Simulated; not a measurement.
Ge2TeSe

Input file:

```
crystal:
  lattice:
    - [2.0603580418, 1.1895482701, 6.7234393202]
    - [-2.0603580418, 1.1895482701, 6.7234393202]
    - [0.0, -2.3790965401, 6.7234393202]
  atoms:
    - { symbol: Ge, position: [0.754851, 0.754851, 0.754851] }
    - { symbol: Ge, position: [0.245149, 0.245149, 0.245149] }
    - { symbol: Te, position: [0.0, 0.0, 0.0] }
    - { symbol: Se, position: [0.5, 0.5, 0.5] }
basis:
  ecutwfc: 420
kpoints:
  mp_grid: { grid: [12, 12, 12] }
hamiltonian:
  xc: pbe
  dispersion: d3bj
scf:
  occupations: { method: gaussian, width: 0.01 }
output:
  forces: true
  stress: true
  eigenvalues: true
  write_density: true
  write_potential: true
  elf: true
  volumetric_format: npy
relax:
  adjacent_minimum: "off"
  f_tol: 0.005
  max_steps: 80
  cell: { stress_tol: 0.05 }
```

Run with:

```sh
dft run input.yaml --threads 1 --pin off --max-ram 2048MiB --backend cpu --events-out ev --progress --plain --runs-dir out
```

Below, planes, directions and counts refer to the conventional cell (a = 4.07 Å, b = 4.07 Å, c = 19.88 Å, α = 90.00°, β = 90.00°, γ = 120.00°).

The fields are those of the relaxed geometry.

Space group R-3m; a cell that goes back to a database of computed crystals (as listed there, or changed since), not necessarily the ambient phase.

The calculation used DFT PBE+D3(BJ), scalar-relativistic, plane waves, PAW.

Core electrons are frozen (PAW), and the valence fields are smoothed inside the atomic spheres.

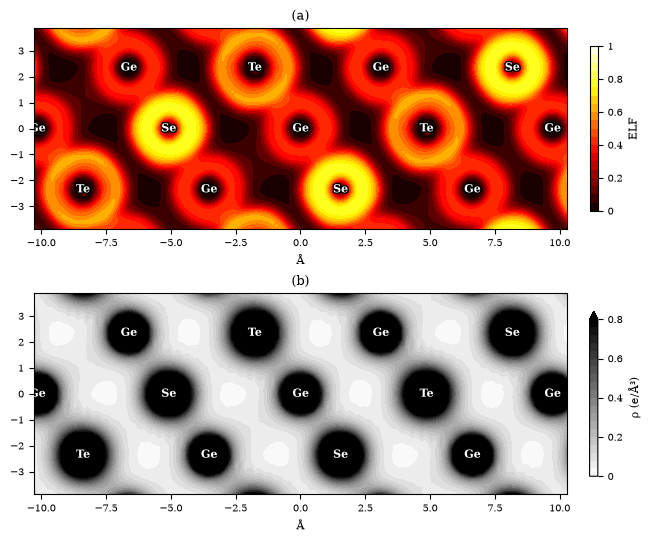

Figure 1. (a) ELF; (b) valence pseudo-density on the (110) plane of the conventional cell.

What do the fields say about this system?

Answer. Atoms in the plane: Ge, Te and Se. Ge–Se (2.82 Å): the density is about 0.28 e/Å³ at the midpoint; the ELF is about 0.50 at the midpoint. Ge–Te (2.94 Å): ρ at the midpoint is about 0.28 e/Å³; the ELF peaks at about 0.65 in the valence shell of Te, 1.2 Å from its nucleus, and is about 0.55 at the midpoint. Between the atoms the lowest density in this plane is 0.03 e/Å³.

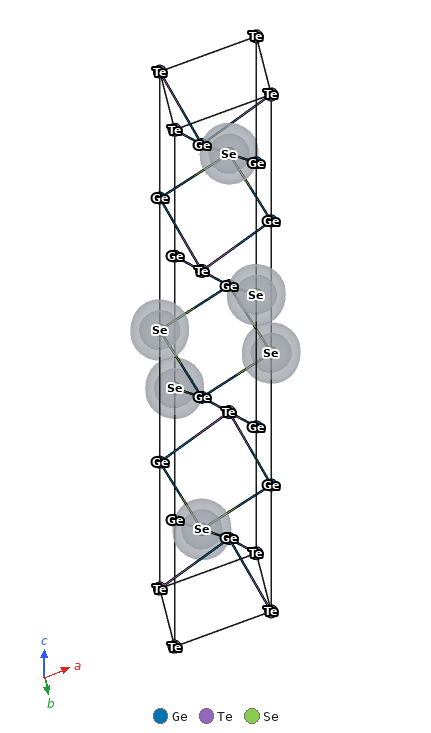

Figure 2. Isosurface of the ELF at 0.75 (grey), seen at an oblique angle. Core shells and regions of very low density are left out. Sticks mark near contacts.

Where are the electrons localised?

Answer. The surface consists of three regions wrapped around Se (the valence shell of each), counted in one cell of 12 atoms. Regions shared between cells count once.

Cost: the PBE+D3(BJ) cell relaxation behind this (4 atoms in its input) took 4.2 min of wall time on one thread of Arm Neoverse V1, with a peak memory of 0.76 GiB. The host was shared, and the program was a development build.
